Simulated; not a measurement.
## From ScB$_{2}$ to ScAl$_{2}$

System: ScB$_{2}$ (Fd-3m, 6 atoms in the cell).
Method of run 1: DFT r2SCAN, scalar-relativistic, plane waves, PAW, no spin polarisation.
System of run 2: ScAl$_{2}$ (Fd-3m, 6 atoms in the cell).

On run 1: The structure was made by swapping elements on the sites of another compound; it need not be a known phase. On run 2: The structure derives from a Materials Project entry. Text and figures count atoms from 1; the logs count them from 0 in places.

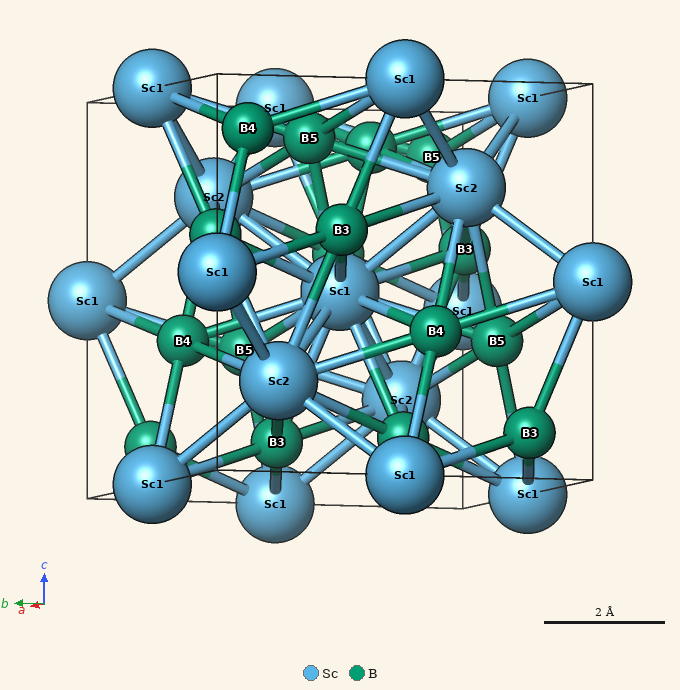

Figure 1. The starting structure (ball-and-stick view of the cell 4 times as large as that of the calculation, set on its symmetry axes, seen at an oblique angle; atoms are numbered from 1 in the order of the input). An atom can appear more than once, as a periodic image.

## The input, run 1
```yaml
crystal:
  lattice:
    - [0.0, 3.310997852, 3.310997852]
    - [3.310997852, 0.0, 3.310997852]
    - [3.310997852, 3.310997852, 0.0]
  atoms:
    - { symbol: Sc, position: [0.5, 0.5, 0.5] }
    - { symbol: Sc, position: [0.75, 0.75, 0.75] }
    - { symbol: B, position: [0.125, 0.125, 0.125] }
    - { symbol: B, position: [0.625, 0.125, 0.125] }
    - { symbol: B, position: [0.125, 0.625, 0.125] }
    - { symbol: B, position: [0.125, 0.125, 0.625] }
basis:
  ecutwfc: 500
kpoints:
  mp_grid: { grid: [6, 6, 6] }
hamiltonian:
  xc: r2scan
scf:
  occupations: { method: gaussian, width: 0.1 }
output:
  forces: true
  stress: true
  eigenvalues: true
relax:
  adjacent_minimum: "off"
  f_tol: 0.05
  max_steps: 60
  cell: { stress_tol: 0.5 }
```

Command:
```bash
dft run input.yaml --threads 2 --pin off --max-ram 5120MiB --backend cpu --events-out ev --progress --plain --runs-dir out
```

Hardware: 2 threads of Oxide Virtual Turin-like (Zen 5), 32 GiB of memory available, shared host.

## Output, shortened to warnings, some set-up lines, iterations and results (run 1)
```
Basis set: ecut = 500 eV, 1837 PW (Γ), exchange–correlation on 144×144×144 points (64 copies of the dense FFT grid, shifted against one another)
Symmetry: 48 space group operations
k-points: 16 of 216
Initial density: superposition of atomic densities (neutral atoms: chi_scale 0, normalization atom), corrected by the library's trained network
[...]
SCF iter   1: F=—  HF=-4905.330519 eV  |F-HF|=—  |Δ(HF+E_count)|=         —  Δρ=7.69e-3  dr2=2.64e-2  dr2_τ=1.47e-1  ethr=1.77e-3  ⟨swp⟩=4.4  Hψ=1593  notcnv=0  defer=1
SCF iter   2: F=—  HF=-4905.453307 eV  |F-HF|=—  |Δ(HF+E_count)|=   1.23e-1  Δρ=4.16e-3  dr2=7.29e-3  dr2_τ=2.67e-4  ethr=7.77e-5  ⟨swp⟩=2.0  Hψ=826  notcnv=0  defer=23
SCF iter   3: F=—  HF=-4905.454240 eV  |F-HF|=—  |Δ(HF+E_count)|=   9.33e-4  Δρ=5.57e-4  dr2=2.18e-4  dr2_τ=2.50e-5  ethr=2.14e-5  ⟨swp⟩=2.9  Hψ=617  notcnv=0  defer=23
SCF iter   4: F=—  HF=-4905.454476 eV  |F-HF|=—  |Δ(HF+E_count)|=   2.37e-4  Δρ=6.02e-4  dr2=6.73e-4  dr2_τ=1.49e-5  ethr=6.40e-7  ⟨swp⟩=2.0  Hψ=492  notcnv=0  defer=23
SCF iter   5: F=—  HF=-4905.454346 eV  |F-HF|=—  |Δ(HF+E_count)|=   1.30e-4  Δρ=9.53e-5  dr2=1.05e-5  dr2_τ=4.03e-7  ethr=6.40e-7  ⟨swp⟩=2.0  Hψ=491  notcnv=0  defer=23
[... 35 lines ...]
SCF iter   2: F=—  HF=-4907.085826 eV  |F-HF|=—  |Δ(HF+E_count)|=   3.69e-5  Δρ=2.72e-4  dr2=4.11e-6  dr2_τ=7.16e-6  ethr=4.36e-8  ⟨swp⟩=2.0  Hψ=643  notcnv=0
SCF iter   3: F=—  HF=-4907.085835 eV  |F-HF|=—  |Δ(HF+E_count)|=   9.06e-6  Δρ=8.85e-6  dr2=1.04e-8  dr2_τ=1.47e-8  ethr=1.21e-8  ⟨swp⟩=2.0  Hψ=496  notcnv=0
SCF iter   4: F=-4907.085836 eV  HF=-4907.085836 eV  |F-HF|=9.93e-10  |Δ(HF+E_count)|=   3.68e-8  Δρ=1.61e-6  dr2=1.96e-9  dr2_τ=2.52e-10  ethr=1.76e-11  ⟨swp⟩=5.6  Hψ=1508  …
SCF 6 converged in 4 iterations: F = -4907.085836 eV  dr2 = 1.96e-9
relax step   6: F+E_penalty+E_count = -4907.08583550 eV  Δ(F+E_penalty+E_count) = +4.997e-3 eV  max|allowed force component| = 8.018e-17 eV/Å  Δτ_max = 0.0000 Å  P = -0.050 …
basis re-selected at this cell: Δ(F+E_penalty+E_count) = +4.997e-3 eV, ΔP = -0.037 GPa vs the last step (what re-selecting the basis moved, of the pressure what is left beyond the Pulay correction that the steps carried, after the strain that the cell walked since its last selection, with what the …
SCF converged after 4 iterations
Free energy (F): -4907.085836 eV
Harris-Foulkes:  -4907.085836 eV  (|F-HF|=9.93e-10)
Internal energy: -4907.075498 eV  (E = F + TS)
E sigma→0 (E₀):  -4907.080667 eV
Entropy (-TS):   -0.010338 eV (-1.723 meV/atom)
Fermi energy:    13.610981 eV
--- Per-component energies (eV) ---
  E_band       = -165.625394
  E_kinetic    = 719.034496
  E_local      = -1456.477907  (includes V_loc(G=0)·N_el)
  E_nonlocal   = 209.029032
  E_hartree    = 522.931920
  E_xc         = -329.009465
  E_vxc        = -452.702895  (∫ρ·V_xc dr)
  E_paw        = -2249.421752  (= ΣΔE_a)
  E_vpaw       = -256.739479  (= ΣTr[D̂ρ^β])
  E_aug_tail   = 0.000005  (compensation charges beyond the density's cutoff)
  E_vtau       = 26.369396  (kinetic-family band-sum trace: ∫τ·v_τ [+ j·A + Jᵃ·Aᵃ] dr)
  E_ewald      = -2322.611075
  E_core_change = -0.550752  (= ΣΔE_core)
  E_smearing   = -0.010338  (= −TS)
  E_closure    = 0.000000  (closes the sum)
  Σ components = -4907.085836   (vs F -4907.085836, Δ=0.00e0)
--- Forces (eV/Å), atoms counted from 1 ---
  atom   1  Sc     0.00000000    -0.00000000     0.00000000
  atom   2  Sc    -0.00000000     0.00000000    -0.00000000
  atom   3  B      0.00000000    -0.00000000     0.00000000
  atom   4  B     -0.00000000     0.00000000    -0.00000000
  atom   5  B     -0.00000000    -0.00000000     0.00000000
  atom   6  B     -0.00000000    -0.00000000     0.00000000
  max |Σ_I F_I| component: 4.63e-17 eV/Å
--- Stress (GPa, compression-positive) ---
       -0.050256      -0.000000      -0.000000
       -0.000000      -0.050256       0.000000
       -0.000000      -0.000000      -0.050256
  P = ⅓ Tr σ = -0.0503 GPa (-0.503 kbar)
--- Relaxed structure (5 steps of the walk, 5 accepted, 1 SCFs on fresh bases) ---
[...]
```

For run 2 the input was changed thus:
```diff
-    - [0.0, 3.310997852, 3.310997852]
-    - [3.310997852, 0.0, 3.310997852]
-    - [3.310997852, 3.310997852, 0.0]
+    - [0.0, 3.7776526849, 3.7776526849]
+    - [3.7776526849, 0.0, 3.7776526849]
+    - [3.7776526849, 3.7776526849, 0.0]
-    - { symbol: B, position: [0.125, 0.125, 0.125] }
-    - { symbol: B, position: [0.625, 0.125, 0.125] }
-    - { symbol: B, position: [0.125, 0.625, 0.125] }
-    - { symbol: B, position: [0.125, 0.125, 0.625] }
+    - { symbol: Al, position: [0.125, 0.125, 0.125] }
+    - { symbol: Al, position: [0.625, 0.125, 0.125] }
+    - { symbol: Al, position: [0.125, 0.625, 0.125] }
+    - { symbol: Al, position: [0.125, 0.125, 0.625] }
-  mp_grid: { grid: [6, 6, 6] }
+  mp_grid: { grid: [8, 8, 8] }
+  write_density: true
+  write_potential: true
+  elf: true
+  volumetric_format: npy
-  f_tol: 0.05
-  max_steps: 60
-  cell: { stress_tol: 0.5 }
+  f_tol: 0.005
+  max_steps: 80
+  cell: { stress_tol: 0.05 }
```

Predict how the results change.

The total energies belong to different systems, so their difference says nothing on which is more stable or more accurate. The volume per atom goes from 9.52 to 17.97 Å³. The SCF takes 10 iterations over all geometry steps against 33. The irreducible k-points go from 16 to 29.

## Output, shortened to warnings, some set-up lines, iterations and results (run 2)
```
Basis set: ecut = 500 eV, 2733 PW (Γ), exchange–correlation on 160×160×160 points (64 copies of the dense FFT grid, shifted against one another)
Symmetry: 48 space group operations
k-points: 29 of 512
Initial density: superposition of atomic densities (neutral atoms: chi_scale 0, normalization atom), corrected by the library's trained network
[...]
SCF iter   1: F=—  HF=-6445.998706 eV  |F-HF|=—  |Δ(HF+E_count)|=         —  Δρ=9.44e-3  dr2=1.43e-1  dr2_τ=3.10e-2  ethr=1.77e-3  ⟨swp⟩=6.3  Hψ=3473  notcnv=0
SCF iter   2: F=—  HF=-6446.051147 eV  |F-HF|=—  |Δ(HF+E_count)|=   5.24e-2  Δρ=3.00e-3  dr2=1.20e-2  dr2_τ=1.15e-3  ethr=4.21e-4  ⟨swp⟩=3.2  Hψ=1523  notcnv=0  defer=31
SCF iter   3: F=—  HF=-6446.050077 eV  |F-HF|=—  |Δ(HF+E_count)|=   1.07e-3  Δρ=1.20e-3  dr2=1.24e-3  dr2_τ=1.00e-4  ethr=3.52e-5  ⟨swp⟩=2.4  Hψ=920  notcnv=0  defer=31
SCF iter   4: F=—  HF=-6446.050377 eV  |F-HF|=—  |Δ(HF+E_count)|=   3.00e-4  Δρ=2.74e-4  dr2=8.26e-5  dr2_τ=8.52e-7  ethr=3.66e-6  ⟨swp⟩=2.0  Hψ=1076  notcnv=0  defer=31
SCF iter   5: F=—  HF=-6446.050375 eV  |F-HF|=—  |Δ(HF+E_count)|=   1.96e-6  Δρ=3.58e-5  dr2=5.98e-7  dr2_τ=1.11e-7  ethr=2.43e-7  ⟨swp⟩=2.7  Hψ=1110  notcnv=0  defer=31
SCF iter   6: F=-6446.050376 eV  HF=-6446.050376 eV  |F-HF|=2.15e-8  |Δ(HF+E_count)|=   9.08e-7  Δρ=7.08e-6  dr2=7.29e-8  dr2_τ=1.29e-9  ethr=2.94e-10  ⟨swp⟩=12.4  Hψ=4426  …
SCF 1 converged in 6 iterations: F = -6446.050376 eV  dr2 = 7.29e-8
relax step   1: F+E_penalty+E_count = -6446.05037586 eV  Δ(F+E_penalty+E_count) = +0.000e0 eV  max|allowed force component| = 8.095e-18 eV/Å  Δτ_max = 0.0000 Å  P = +0.026 …
SCF iter   1: F=—  HF=-6446.050376 eV  |F-HF|=—  |Δ(HF+E_count)|=         —  Δρ=7.05e-6  dr2=7.33e-8  dr2_τ=1.26e-9  ethr=1.67e-7  ⟨swp⟩=2.9  Hψ=5013  notcnv=0
SCF iter   2: F=—  HF=-6446.050376 eV  |F-HF|=—  |Δ(HF+E_count)|=   2.79e-7  Δρ=4.25e-6  dr2=1.82e-8  dr2_τ=1.63e-9  ethr=2.16e-10  ⟨swp⟩=2.1  Hψ=910  notcnv=0
SCF iter   3: F=—  HF=-6446.050376 eV  |F-HF|=—  |Δ(HF+E_count)|=   6.05e-9  Δρ=9.37e-7  dr2=1.15e-9  dr2_τ=1.08e-10  ethr=5.36e-11  ⟨swp⟩=2.8  Hψ=987  notcnv=0
SCF iter   4: F=-6446.050376 eV  HF=-6446.050376 eV  |F-HF|=4.55e-12  |Δ(HF+E_count)|=  2.29e-10  Δρ=1.30e-7  dr2=2.11e-11  dr2_τ=5.96e-13  ethr=1.00e-12  ⟨swp⟩=4.4  Hψ=3212  …
SCF 2 converged in 4 iterations: F = -6446.050376 eV  dr2 = 2.11e-11
relax step   2: F+E_penalty+E_count = -6446.05037589 eV  Δ(F+E_penalty+E_count) = -3.183e-8 eV  max|allowed force component| = 5.397e-18 eV/Å  Δτ_max = 0.0000 Å  P = +0.026 …
basis re-selected at this cell: Δ(F+E_penalty+E_count) = -3.183e-8 eV, ΔP = +0.000 GPa vs the last step (what re-selecting the basis moved, of the pressure what is left beyond the Pulay correction that the steps carried, after the strain that the cell walked since its last selection, with what the …
SCF converged after 4 iterations
Free energy (F): -6446.050376 eV
Harris-Foulkes:  -6446.050376 eV  (|F-HF|=4.55e-12)
Internal energy: -6446.026623 eV  (E = F + TS)
E sigma→0 (E₀):  -6446.038499 eV
Entropy (-TS):   -0.023753 eV (-3.959 meV/atom)
Fermi energy:    9.077046 eV
--- Per-component energies (eV) ---
  E_band       = -313.153712
  E_kinetic    = 617.679081
  E_local      = -1941.940073  (includes V_loc(G=0)·N_el)
  E_nonlocal   = 202.304203
  E_hartree    = 726.691455
  E_xc         = -349.577980
  E_vxc        = -410.300266  (∫ρ·V_xc dr)
  E_paw        = -3821.385627  (= ΣΔE_a)
  E_vpaw       = -257.476441  (= ΣTr[D̂ρ^β])
  E_aug_tail   = 0.000007  (compensation charges beyond the density's cutoff)
  E_vtau       = 23.196783  (kinetic-family band-sum trace: ∫τ·v_τ [+ j·A + Jᵃ·Aᵃ] dr)
  E_ewald      = -1879.080273
  E_core_change = -0.717416  (= ΣΔE_core)
  E_smearing   = -0.023753  (= −TS)
  E_closure    = -0.000000  (closes the sum)
  Σ components = -6446.050376   (vs F -6446.050376, Δ=0.00e0)
--- Forces (eV/Å), atoms counted from 1 ---
  atom   1  Sc     0.00000000     0.00000000     0.00000000
  atom   2  Sc     0.00000000     0.00000000     0.00000000
  atom   3  Al     0.00000000    -0.00000000    -0.00000000
  atom   4  Al    -0.00000000     0.00000000     0.00000000
  atom   5  Al     0.00000000     0.00000000     0.00000000
  atom   6  Al     0.00000000    -0.00000000    -0.00000000
  max |Σ_I F_I| component: 1.16e-17 eV/Å
--- Stress (GPa, compression-positive) ---
        0.025760       0.000000       0.000000
        0.000000       0.025760       0.000000
       -0.000000      -0.000000       0.025760
  P = ⅓ Tr σ = 0.0258 GPa (0.258 kbar)
--- Relaxed structure (1 steps of the walk, 1 accepted, 1 SCFs on fresh bases) ---
  F+E_penalty+E_count = -6446.05037589 eV   max|allowed force component| = 5.397e-18 eV/Å   (the final SCF, on the basis selected at the relaxed cell)
  cell:  # Å, volume = 107.8192 Å³
    - [0.0, 3.7776526849, 3.7776526849]
    - [3.7776526849, 0.0, 3.7776526849]
[...]
```

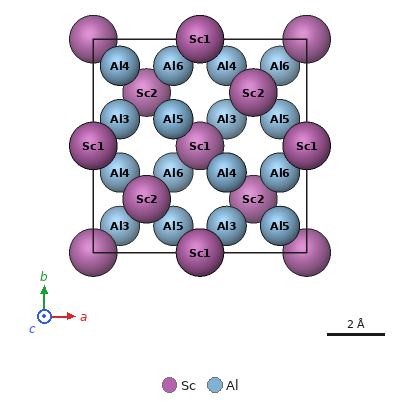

Figure 2. The input structure of run 2 (spheres-only view of the cell 4 times as large as that of the calculation, set on its symmetry axes, along the c axis; atoms are numbered from 1 in the order of the input). An atom can appear more than once, as a periodic image.

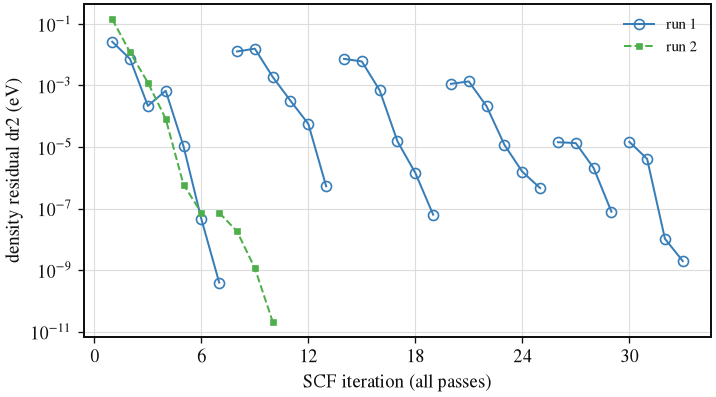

Figure 3. Convergence of the two runs: density residual dr2 against the SCF iteration. A break in a curve parts two SCF passes. Run 1 takes 33 iterations in all, and run 2 takes 10.

## The two runs side by side

| quantity | run 1 | run 2 |
| --- | --- | --- |
| outcome | converged | converged |
| free energy per atom (eV) | −817.8476 | −1074.3417 |
| energy per atom, smearing taken to zero (eV) | −817.8468 | −1074.3397 |
| gap on the mesh (eV) | 0.00 | 0.00 |
| pressure (GPa) | −0.05 | 0.03 |
| volume per atom (Å³) | 9.52 | 17.97 |
| largest force (eV/Å) | 0.000 | 0.000 |
| SCF iterations | 33 | 10 |
| irreducible k-points | 16 | 29 |
| wall time (shared host) | 18 s | 14 s |
